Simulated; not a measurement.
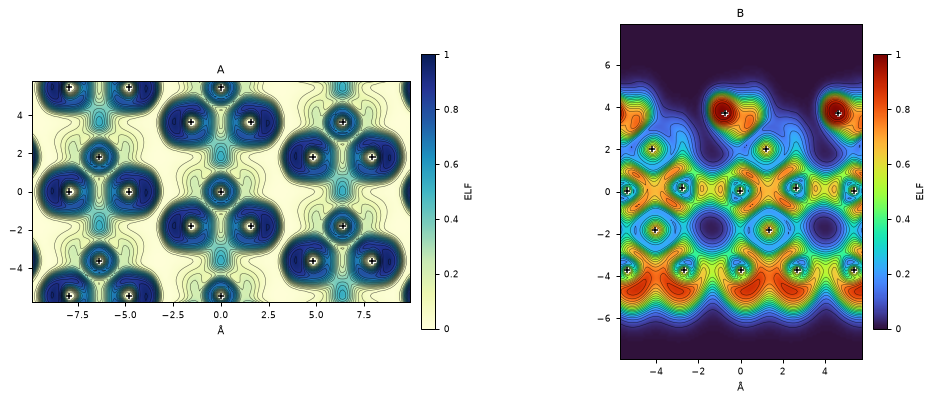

The electron localisation function of 2 systems, each on a plane through atoms (crosses mark nuclei in the plane).

Theory: DFT PBEsol, scalar-relativistic, plane waves, PAW.

System 1: Si$_{8}$Ni$_{4}$HN (slab), the (100) plane of the calculation cell, a cut from vacuum to vacuum. Relaxed with some atoms or directions held in place (force components of up to 0.8 eV/Å remain); computed without spin polarisation.

```xyz
14
Lattice="3.8123 0.0000 0.0000 0.0000 5.3914 0.0000 0.0000 0.0000 25.7185" Properties=species:S:1:pos:R:3 pbc="T T T"
Si    0.0000    4.0436    8.4999
Si    0.0000    1.3479    8.4999
Ni    1.9062    2.6957    8.4999
Si    1.9062    1.3479   10.4062
Si    1.9062    4.0436   10.4062
Ni    0.0000    0.0000   10.4062
Si    0.0113    4.0311   12.2713
Si    3.7939    1.2648   12.4130
Ni    1.9088    2.6790   12.2842
Si    1.8650    1.2422   14.1907
Si    1.9131    3.8122   14.3566
Ni    3.6632    5.2501   14.2298
N     0.6765    4.0799   15.5039
H     0.2135    3.2800   15.9503
```

System 2: WS$_{2}$, the (110) plane of the conventional cell. Space group R3m.

```yaml
crystal:
  lattice:
    - [3.14761, 0.00000, 0.00000]
    - [-1.57380, 2.72591, 0.00000]
    - [0.00000, 0.00000, 19.11139]
  atoms:
    - { symbol: W, position: [0.66667, 0.33333, 0.33266] }
    - { symbol: W, position: [0.33333, 0.66667, 0.66600] }
    - { symbol: W, position: [0.00000, 0.00000, 0.99933] }
    - { symbol: S, position: [0.66667, 0.33333, 0.08130] }
    - { symbol: S, position: [0.33333, 0.66667, 0.41463] }
    - { symbol: S, position: [0.00000, 0.00000, 0.74796] }
    - { symbol: S, position: [0.33333, 0.66667, 0.25068] }
    - { symbol: S, position: [0.00000, 0.00000, 0.58401] }
    - { symbol: S, position: [0.66667, 0.33333, 0.91734] }
```

Which map belongs to which system?

Answer. Panel A is system 2, WS$_{2}$: the plane holds W and S. W–S (2.40 Å): the ELF peaks at about 0.85 in the valence shell of S, 0.8 Å from its nucleus, and is about 0.50 at the midpoint. Panel B is system 1, Si$_{8}$Ni$_{4}$HN: the plane holds Si, Ni and H.

Wall time of the runs: PBEsol cell relaxation (3 atoms), 30 s on 4 threads of Arm Neoverse V2; PBEsol relaxation (14 atoms), 4.8 min on 4 threads of Intel Xeon 6975P-C (Granite Rapids). Launch command of the longer: `dft run input.yaml --threads 4 --pin off --max-ram 10240MiB --backend cpu --events-out ev --progress --plain --runs-dir out`. The times give a sense of scale, and aren't a controlled comparison. The hosts were shared with other jobs. The program was a development build.
